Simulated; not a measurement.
Geometry relaxation, with input and output: Ti (part 2 of 3)

The same run, continued: Ti (slab, 5 atoms in the cell); DFT r2SCAN, scalar-relativistic, plane waves, PAW, no spin polarisation; cutoff 500 eV, 9×9×1 k-mesh, Gaussian smearing of 0.1 eV. The structure derives from an entry of the Crystallography Open Database. The input holds or restrains some coordinates. It belongs to a series of runs on one base structure; here: clean slab, lower half held.

Geometry of the input (Å; fractional positions):
```
3.2518  0.0000  0.0000
0.0000  3.2518  0.0000
0.0000  0.0000  23.5036
Ti 0.5000  0.5000  0.3616
Ti 0.0000  0.0000  0.4308
Ti 0.5000  0.5000  0.5000
Ti 0.0000  0.0000  0.5692
Ti 0.5000  0.5000  0.6384
```

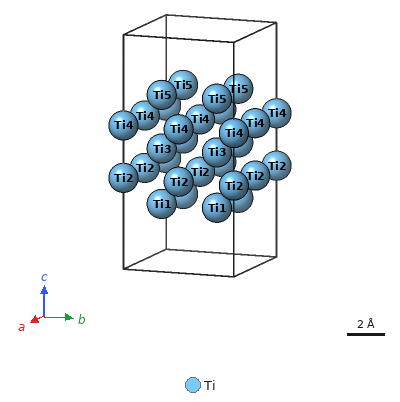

The geometry at step 6 of the log (spheres-only view of the 2 × 2 repeat of the cell, with the vacuum cut short, seen slightly off an axis; atoms are numbered from 1 in the order of the input).

## The program's output, continued
```
SCF iter   1: F=—  HF=-12518.785774 eV  |F-HF|=—  |Δ(HF+E_count)|=         —  Δρ=7.06e-3  dr2=1.38e0  dr2_τ=3.38e-1  ethr=2.47e-3  p=-0.001 e·Å  D=-9.96e-4 V/Å  ΔV_dip=0.02 eV  dr2_dipole=2.83e-1  V_vac-E_F(+/−)=3.25/3.23 eV  ⟨swp⟩=1.1  Hψ=1760  notcnv=0  defer=5
efield: sawtooth ramp at fractional position 0.9800 (handed on by an earlier solve), width 0.0400; the density the first Hamiltonian is built on has a dipole p = -0.001 e·Å; the dipole correction subtracts the counter field D = -9.96e-4 V/Å, which shifts the + side's vacuum level by +0.02 eV against the − side's; the planar-averaged density in the ramp window peaks in size at 1.3e-6 e/Å³
preconditioner: auto → LDOS  [metal: Δε(μ)=0.013 eV  Ē_g=2.195 eV  σ=0.100 eV  W_gap=0.07  n_scr=44 (ndim 8)  ℏωp=10.5 eV  f_vac=0.571  D(μ)=10.59/eV (n_scr^D=92)  β→1.0]
SCF iter   2: F=—  HF=-12518.945275 eV  |F-HF|=—  |Δ(HF+E_count)|=   1.60e-1  Δρ=3.01e-3  dr2=4.54e-2  dr2_τ=2.05e-3  ethr=2.30e-3  p=0.004 e·Å  D=3.25e-3 V/Å  ΔV_dip=-0.08 eV  dr2_dipole=3.65e-3  V_vac-E_F(+/−)=3.13/3.21 eV  ⟨swp⟩=1.6  Hψ=602  notcnv=0  defer=5
SCF iter   3: F=—  HF=-12518.947946 eV  |F-HF|=—  |Δ(HF+E_count)|=   2.67e-3  Δρ=1.09e-3  dr2=1.50e-2  dr2_τ=2.60e-4  ethr=7.57e-5  p=0.001 e·Å  D=9.37e-4 V/Å  ΔV_dip=-0.02 eV  dr2_dipole=1.37e-3  V_vac-E_F(+/−)=3.19/3.21 eV  ⟨swp⟩=2.5  Hψ=814  notcnv=0  defer=5
SCF iter   4: F=—  HF=-12518.947379 eV  |F-HF|=—  |Δ(HF+E_count)|=   5.67e-4  Δρ=6.23e-4  dr2=2.27e-3  dr2_τ=3.95e-5  ethr=2.51e-5  p=0.001 e·Å  D=5.18e-4 V/Å  ΔV_dip=-0.01 eV  dr2_dipole=5.14e-5  V_vac-E_F(+/−)=3.20/3.21 eV  ⟨swp⟩=2.1  Hψ=701  notcnv=0  defer=5
SCF iter   5: F=—  HF=-12518.947264 eV  |F-HF|=—  |Δ(HF+E_count)|=   1.15e-4  Δρ=1.91e-4  dr2=2.06e-4  dr2_τ=3.67e-6  ethr=3.78e-6  p=-0.000 e·Å  D=-2.64e-5 V/Å  ΔV_dip=0.00 eV  dr2_dipole=1.43e-5  V_vac-E_F(+/−)=3.21/3.21 eV  ⟨swp⟩=2.0  Hψ=656  notcnv=0  defer=5
SCF iter   6: F=—  HF=-12518.947301 eV  |F-HF|=—  |Δ(HF+E_count)|=   3.64e-5  Δρ=9.73e-5  dr2=7.14e-5  dr2_τ=1.26e-6  ethr=3.43e-7  p=-0.001 e·Å  D=-4.79e-4 V/Å  ΔV_dip=0.01 eV  dr2_dipole=1.79e-5  V_vac-E_F(+/−)=3.22/3.21 eV  ⟨swp⟩=2.0  Hψ=703  notcnv=0  defer=6
SCF iter   7: F=—  HF=-12518.947301 eV  |F-HF|=—  |Δ(HF+E_count)|=   9.20e-8  Δρ=3.12e-5  dr2=3.49e-6  dr2_τ=9.78e-8  ethr=1.19e-7  p=-0.001 e·Å  D=-7.09e-4 V/Å  ΔV_dip=0.02 eV  dr2_dipole=1.10e-8  V_vac-E_F(+/−)=3.23/3.21 eV  ⟨swp⟩=2.0  Hψ=622  notcnv=0  defer=6
SCF iter   8: F=-12518.947300 eV  HF=-12518.947301 eV  |F-HF|=1.09e-6  |Δ(HF+E_count)|=   2.03e-7  Δρ=1.30e-5  dr2=1.23e-6  dr2_τ=3.16e-8  ethr=2.49e-9  p=-0.001 e·Å  D=-7.34e-4 V/Å  ΔV_dip=0.02 eV  dr2_dipole=9.05e-8  V_vac-E_F(+/−)=3.23/3.21 eV  ⟨swp⟩=16.5  Hψ=4983  notcnv=0
SCF 4 converged in 8 iterations: F = -12518.947300 eV  dr2 = 1.23e-6
relax step   4: F+E_penalty+E_count = -12518.94729997 eV  Δ(F+E_penalty+E_count) = -5.024e-3 eV  max|allowed force component| = 5.986e-2 eV/Å  Δτ_max = 0.0588 Å  (8 SCF iters, dr2 threshold 1.49e-6 eV, accepted)
SCF iter   1: F=—  HF=-12518.438873 eV  |F-HF|=—  |Δ(HF+E_count)|=         —  Δρ=2.43e-2  dr2=1.64e1  dr2_τ=4.29e0  ethr=3.10e-3  p=-0.001 e·Å  D=-7.34e-4 V/Å  ΔV_dip=0.02 eV  dr2_dipole=3.40e0  V_vac-E_F(+/−)=3.27/3.25 eV  ⟨swp⟩=5.8  Hψ=1804  notcnv=0
efield: sawtooth ramp at fractional position 0.9800 (handed on by an earlier solve), width 0.0400; the density the first Hamiltonian is built on has a dipole p = -0.001 e·Å; the dipole correction subtracts the counter field D = -7.34e-4 V/Å, which shifts the + side's vacuum level by +0.02 eV against the − side's; the planar-averaged density in the ramp window peaks in size at 1.0e-6 e/Å³
preconditioner: auto → LDOS  [metal: Δε(μ)=0.003 eV  Ē_g=2.320 eV  σ=0.100 eV  W_gap=0.02  n_scr=44 (ndim 8)  ℏωp=10.5 eV  f_vac=0.581  D(μ)=9.60/eV (n_scr^D=70)  β→1.0]
SCF iter   2: F=—  HF=-12518.912508 eV  |F-HF|=—  |Δ(HF+E_count)|=   4.74e-1  Δρ=8.41e-3  dr2=3.39e-1  dr2_τ=3.66e-2  ethr=3.10e-3  p=0.021 e·Å  D=1.56e-2 V/Å  ΔV_dip=-0.37 eV  dr2_dipole=3.19e-2  V_vac-E_F(+/−)=2.82/3.19 eV  ⟨swp⟩=3.3  Hψ=1157  notcnv=0  defer=10
SCF iter   3: F=—  HF=-12518.964832 eV  |F-HF|=—  |Δ(HF+E_count)|=   5.23e-2  Δρ=3.33e-3  dr2=1.01e-1  dr2_τ=2.96e-3  ethr=5.65e-4  p=0.008 e·Å  D=6.02e-3 V/Å  ΔV_dip=-0.14 eV  dr2_dipole=4.66e-3  V_vac-E_F(+/−)=3.09/3.23 eV  ⟨swp⟩=3.1  Hψ=1123  notcnv=0  defer=10
SCF iter   4: F=—  HF=-12518.958129 eV  |F-HF|=—  |Δ(HF+E_count)|=   6.70e-3  Δρ=1.21e-3  dr2=6.50e-3  dr2_τ=1.55e-4  ethr=1.68e-4  p=0.006 e·Å  D=4.42e-3 V/Å  ΔV_dip=-0.10 eV  dr2_dipole=2.40e-4  V_vac-E_F(+/−)=3.11/3.21 eV  ⟨swp⟩=2.5  Hψ=897  notcnv=0  defer=10
SCF iter   5: F=—  HF=-12518.958282 eV  |F-HF|=—  |Δ(HF+E_count)|=   1.52e-4  Δρ=3.32e-4  dr2=4.42e-4  dr2_τ=2.95e-5  ethr=1.08e-5  p=0.002 e·Å  D=1.71e-3 V/Å  ΔV_dip=-0.04 eV  dr2_dipole=2.42e-8  V_vac-E_F(+/−)=3.17/3.21 eV  ⟨swp⟩=2.3  Hψ=821  notcnv=0  defer=10
SCF iter   6: F=—  HF=-12518.958326 eV  |F-HF|=—  |Δ(HF+E_count)|=   4.44e-5  Δρ=1.06e-4  dr2=1.34e-4  dr2_τ=2.62e-6  ethr=7.36e-7  p=0.001 e·Å  D=5.09e-4 V/Å  ΔV_dip=-0.01 eV  dr2_dipole=6.40e-5  V_vac-E_F(+/−)=3.20/3.22 eV  ⟨swp⟩=2.2  Hψ=826  notcnv=0  defer=10
SCF iter   7: F=—  HF=-12518.958344 eV  |F-HF|=—  |Δ(HF+E_count)|=   1.79e-5  Δρ=5.20e-5  dr2=1.63e-5  dr2_τ=6.25e-7  ethr=2.24e-7  p=-0.000 e·Å  D=-2.10e-4 V/Å  ΔV_dip=0.00 eV  dr2_dipole=7.30e-7  V_vac-E_F(+/−)=3.22/3.22 eV  ⟨swp⟩=2.1  Hψ=634  notcnv=0  defer=10
SCF iter   8: F=—  HF=-12518.958371 eV  |F-HF|=—  |Δ(HF+E_count)|=   2.68e-5  Δρ=1.99e-5  dr2=3.05e-6  dr2_τ=9.61e-8  ethr=2.71e-8  p=-0.001 e·Å  D=-4.06e-4 V/Å  ΔV_dip=0.01 eV  dr2_dipole=1.87e-8  V_vac-E_F(+/−)=3.23/3.22 eV  ⟨swp⟩=2.0  Hψ=667  notcnv=0  defer=10
SCF iter   9: F=—  HF=-12518.958371 eV  |F-HF|=—  |Δ(HF+E_count)|=   2.08e-7  Δρ=6.72e-6  dr2=4.61e-7  dr2_τ=8.83e-9  ethr=5.08e-9  p=-0.001 e·Å  D=-4.51e-4 V/Å  ΔV_dip=0.01 eV  dr2_dipole=1.13e-7  V_vac-E_F(+/−)=3.23/3.22 eV  ⟨swp⟩=2.0  Hψ=634  notcnv=0  defer=10
SCF iter  10: F=-12518.958371 eV  HF=-12518.958371 eV  |F-HF|=6.68e-8  |Δ(HF+E_count)|=   1.29e-9  Δρ=2.91e-6  dr2=8.90e-8  dr2_τ=2.21e-9  ethr=1.67e-10  p=-0.001 e·Å  D=-4.64e-4 V/Å  ΔV_dip=0.01 eV  dr2_dipole=7.78e-9  V_vac-E_F(+/−)=3.23/3.22 eV  ⟨swp⟩=15.5  Hψ=3928  notcnv=0
SCF 5 converged in 10 iterations: F = -12518.958371 eV  dr2 = 8.90e-8
  greatest PAW one-centre occupation: 1.001 electrons in one spin orbital (limit 2), on the Ti atom at site 2 (counted from 0), in its partial waves of l = 1
relax step   5: F+E_penalty+E_count = -12518.95837089 eV  Δ(F+E_penalty+E_count) = -1.107e-2 eV  max|allowed force component| = 1.766e-1 eV/Å  Δτ_max = 0.1950 Å  (10 SCF iters, accepted)
iter 1 solved again at ethr=1.08e-4 eV; its pass at ethr=3.10e-3 eV (dr2=6.50e-2 eV) is discarded
SCF iter   1: F=—  HF=-12518.922317 eV  |F-HF|=—  |Δ(HF+E_count)|=         —  Δρ=2.26e-3  dr2=7.01e-2  dr2_τ=6.74e-2  ethr=1.08e-4  p=-0.001 e·Å  D=-4.65e-4 V/Å  ΔV_dip=0.01 eV  dr2_dipole=6.11e-3  V_vac-E_F(+/−)=3.24/3.23 eV  ⟨swp⟩=1.0  Hψ=1564  notcnv=0  defer=3
efield: sawtooth ramp at fractional position 0.9800 (handed on by an earlier solve), width 0.0400; the density the first Hamiltonian is built on has a dipole p = -0.001 e·Å; the dipole correction subtracts the counter field D = -4.65e-4 V/Å, which shifts the + side's vacuum level by +0.01 eV against the − side's; the planar-averaged density in the ramp window peaks in size at 1.5e-6 e/Å³
preconditioner: auto → LDOS  [metal: Δε(μ)=0.052 eV  Ē_g=2.240 eV  σ=0.100 eV  W_gap=0.29  n_scr=44 (ndim 8)  ℏωp=10.5 eV  f_vac=0.579  D(μ)=6.22/eV (n_scr^D=42)  β→1.0]
SCF iter   2: F=—  HF=-12518.961522 eV  |F-HF|=—  |Δ(HF+E_count)|=   3.92e-2  Δρ=1.51e-3  dr2=3.78e-2  dr2_τ=9.42e-4  ethr=1.08e-4  p=0.001 e·Å  D=8.22e-4 V/Å  ΔV_dip=-0.02 eV  dr2_dipole=5.42e-3  V_vac-E_F(+/−)=3.18/3.20 eV  ⟨swp⟩=2.1  Hψ=924  notcnv=0  defer=3
SCF iter   3: F=—  HF=-12518.960997 eV  |F-HF|=—  |Δ(HF+E_count)|=   5.25e-4  Δρ=3.29e-4  dr2=5.08e-4  dr2_τ=7.57e-6  ethr=6.31e-5  p=-0.000 e·Å  D=-1.80e-4 V/Å  ΔV_dip=0.00 eV  dr2_dipole=2.76e-6  V_vac-E_F(+/−)=3.22/3.21 eV  ⟨swp⟩=1.6  Hψ=553  notcnv=0  defer=3
SCF iter   4: F=—  HF=-12518.961037 eV  |F-HF|=—  |Δ(HF+E_count)|=   3.99e-5  Δρ=2.07e-4  dr2=1.96e-4  dr2_τ=1.33e-5  ethr=8.47e-7  p=-0.001 e·Å  D=-7.85e-4 V/Å  ΔV_dip=0.02 eV  dr2_dipole=7.59e-6  V_vac-E_F(+/−)=3.23/3.21 eV  ⟨swp⟩=2.9  Hψ=958  notcnv=0  defer=3
SCF iter   5: F=—  HF=-12518.961023 eV  |F-HF|=—  |Δ(HF+E_count)|=   1.41e-5  Δρ=4.85e-5  dr2=1.33e-5  dr2_τ=3.86e-7  ethr=3.27e-7  p=-0.001 e·Å  D=-8.93e-4 V/Å  ΔV_dip=0.02 eV  dr2_dipole=3.88e-6  V_vac-E_F(+/−)=3.23/3.21 eV  ⟨swp⟩=2.0  Hψ=663  notcnv=0  defer=3
SCF iter   6: F=-12518.961021 eV  HF=-12518.961023 eV  |F-HF|=1.99e-6  |Δ(HF+E_count)|=   2.07e-7  Δρ=2.22e-5  dr2=2.33e-6  dr2_τ=7.95e-8  ethr=1.12e-8  p=-0.001 e·Å  D=-8.93e-4 V/Å  ΔV_dip=0.02 eV  dr2_dipole=3.43e-7  V_vac-E_F(+/−)=3.23/3.21 eV  ⟨swp⟩=16.3  Hψ=5076  notcnv=0
SCF 6 converged in 6 iterations: F = -12518.961021 eV  dr2 = 2.33e-6
  Residual-converged pass: ⟨swp⟩=1.2  Hψ=603  notcnv=0  max |occ|·‖R‖ = 7.0e-9 eV (tolerance 1.0e-8 eV)  dr2=2.33e-6  dr2_τ=7.95e-8  dr2_onsite=1.43e-7  max |Δocc| = 1.0e-10
relax step   6: F+E_penalty+E_count = -12518.96102097 eV  Δ(F+E_penalty+E_count) = -2.650e-3 eV  max|allowed force component| = 1.795e-2 eV/Å  Δτ_max = 0.0336 Å  (6 SCF iters, dr2 threshold 6.70e-6 eV, accepted)
iter 1 solved again at ethr=3.88e-9 eV; its pass at ethr=3.10e-3 eV (dr2=2.33e-6 eV) is discarded
SCF iter   1: F=—  HF=-12518.961023 eV  |F-HF|=—  |Δ(HF+E_count)|=         —  Δρ=2.22e-5  dr2=2.33e-6  dr2_τ=7.95e-8  ethr=3.88e-9  p=-0.001 e·Å  D=-8.93e-4 V/Å  ΔV_dip=0.02 eV  dr2_dipole=3.43e-7  V_vac-E_F(+/−)=3.23/3.21 eV  ⟨swp⟩=1.0  Hψ=1440  notcnv=0
efield: sawtooth ramp at fractional position 0.9800 (handed on by an earlier solve), width 0.0400; the density the first Hamiltonian is built on has a dipole p = -0.001 e·Å; the dipole correction subtracts the counter field D = -8.93e-4 V/Å, which shifts the + side's vacuum level by +0.02 eV against the − side's; the planar-averaged density in the ramp window peaks in size at 1.5e-6 e/Å³
preconditioner: auto → LDOS  [metal: Δε(μ)=0.074 eV  Ē_g=2.235 eV  σ=0.100 eV  W_gap=0.40  n_scr=44 (ndim 8)  ℏωp=10.5 eV  f_vac=0.579  D(μ)=6.09/eV (n_scr^D=42)  β→1.0]
SCF iter   2: F=—  HF=-12518.961023 eV  |F-HF|=—  |Δ(HF+E_count)|=   2.05e-7  Δρ=1.39e-5  dr2=1.20e-6  dr2_τ=6.60e-8  ethr=3.88e-9  p=-0.001 e·Å  D=-9.37e-4 V/Å  ΔV_dip=0.02 eV  dr2_dipole=2.46e-8  V_vac-E_F(+/−)=3.23/3.21 eV  ⟨swp⟩=2.0  Hψ=877  notcnv=0
SCF iter   3: F=—  HF=-12518.961023 eV  |F-HF|=—  |Δ(HF+E_count)|=   4.73e-8  Δρ=4.18e-6  dr2=2.07e-7  dr2_τ=4.75e-9  ethr=2.01e-9  p=-0.001 e·Å  D=-9.37e-4 V/Å  ΔV_dip=0.02 eV  dr2_dipole=7.42e-8  V_vac-E_F(+/−)=3.23/3.21 eV  ⟨swp⟩=2.0  Hψ=670  notcnv=0
SCF iter   4: F=-12518.961023 eV  HF=-12518.961023 eV  |F-HF|=7.13e-9  |Δ(HF+E_count)|=   3.50e-9  Δρ=1.33e-6  dr2=1.23e-8  dr2_τ=2.92e-10  ethr=1.67e-10  p=-0.001 e·Å  D=-9.52e-4 V/Å  ΔV_dip=0.02 eV  dr2_dipole=2.10e-10  V_vac-E_F(+/−)=3.24/3.21 eV  ⟨swp⟩=10.1  Hψ=3362  notcnv=0
SCF 7 converged in 4 iterations: F = -12518.961023 eV  dr2 = 1.23e-8
relax step   7: F+E_penalty+E_count = -12518.96102310 eV  Δ(F+E_penalty+E_count) = -2.137e-6 eV  max|allowed force component| = 1.645e-2 eV/Å  Δτ_max = 0.0000 Å  (4 SCF iters, accepted)
iter 1 solved again at ethr=2.06e-11 eV; its pass at ethr=3.10e-3 eV (dr2=1.24e-8 eV) is discarded
SCF iter   1: F=—  HF=-12518.961023 eV  |F-HF|=—  |Δ(HF+E_count)|=         —  Δρ=1.33e-6  dr2=1.23e-8  dr2_τ=2.92e-10  ethr=2.06e-11  p=-0.001 e·Å  D=-9.52e-4 V/Å  ΔV_dip=0.02 eV  dr2_dipole=2.10e-10  V_vac-E_F(+/−)=3.24/3.21 eV  ⟨swp⟩=1.0  Hψ=2364  notcnv=0
efield: sawtooth ramp at fractional position 0.9800 (kept from the solve that this one continues, or follows in the run), width 0.0400; the density the first Hamiltonian is built on has a dipole p = -0.001 e·Å; the dipole correction subtracts the counter field D = -9.52e-4 V/Å, which shifts the + side's vacuum level by +0.02 eV against the − side's; the planar-averaged density in the ramp window peaks in size at 1.4e-6 e/Å³
SCF iter   2: F=-12518.961023 eV  HF=-12518.961023 eV  |F-HF|=9.10e-9  |Δ(HF+E_count)|=   1.93e-9  Δρ=1.16e-6  dr2=1.05e-8  dr2_τ=3.39e-10  ethr=2.05e-11  p=-0.001 e·Å  D=-9.56e-4 V/Å  ΔV_dip=0.02 eV  dr2_dipole=8.41e-10  V_vac-E_F(+/−)=3.24/3.21 eV  ⟨swp⟩=9.3  Hψ=3224  notcnv=0
SCF 8 converged in 2 iterations: F = -12518.961023 eV  dr2 = 1.05e-8
```

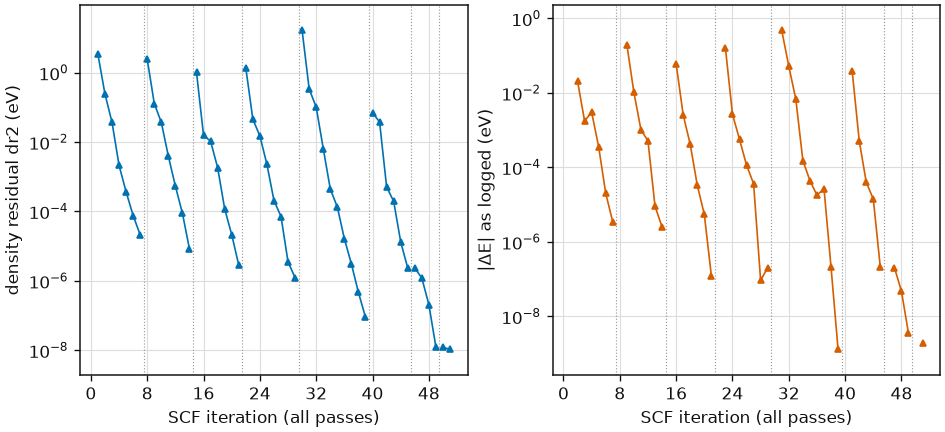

Convergence of the self-consistent field: density residual dr2 and size of the energy change against the SCF iteration. Dotted lines part the SCF passes that the log prints in full.

A run of the r2SCAN relaxation behind this (5 atoms in its input) took 86 s (wall time) on 2 threads of Intel Xeon Platinum 8375C (Ice Lake), with a peak memory of 1 GiB. Command: `dft run input.yaml --threads 2 --pin off --max-ram 5120MiB --backend cpu --events-out ev --progress --plain --runs-dir out`. The host was shared with other jobs. The program was a development build.
